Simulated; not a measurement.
Read the following structure.

```
CELL_PARAMETERS angstrom
3.18834 0.00000 0.00000
-1.59417 2.76118 0.00000
0.00000 0.00000 24.24813
ATOMIC_POSITIONS crystal
In 0.00000 0.00000 0.00000
In 0.66667 0.33333 0.11632
In 0.00000 0.00000 0.21701
In 0.66667 0.33333 0.33333
In 0.33333 0.66667 0.44965
In 0.66667 0.33333 0.55035
In 0.33333 0.66667 0.66667
In 0.00000 0.00000 0.78299
In 0.33333 0.66667 0.88368
```

### Work out the structure from the coordinates.

The element is indium. Its lattice is rhombohedral (trigonal R), its space group R-3m (No. 166). In terms of structure types, this is α-samarium (9R) type. The cell holds nine atoms.

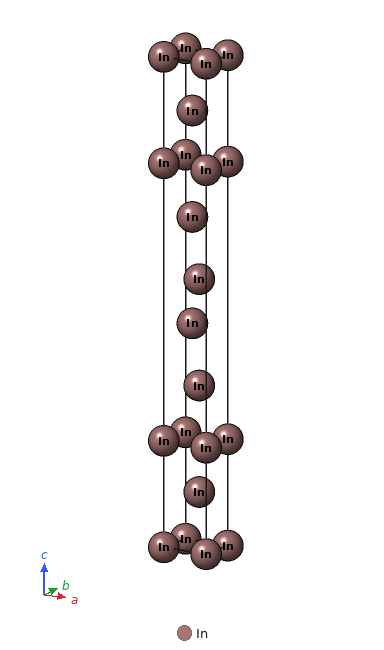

Spheres-only representation of a periodic structure, projected slightly off an axis. The parallelepiped is the conventional unit cell.

Provenance: a structure listed in the Materials Project. The cell was then strained or its atoms displaced on purpose. It was the input of a calculation with the program.

At this level of theory the cell isn't at rest (compressed, at 9 GPa and force components up to 0.9 eV/Å), so its distances can differ from those at equilibrium, the more so the softer the solid.

Time and hardware: the PBE single point behind this (3 atoms in its input) took 30 s of wall time on one thread (processor not recorded). The program was a development build.
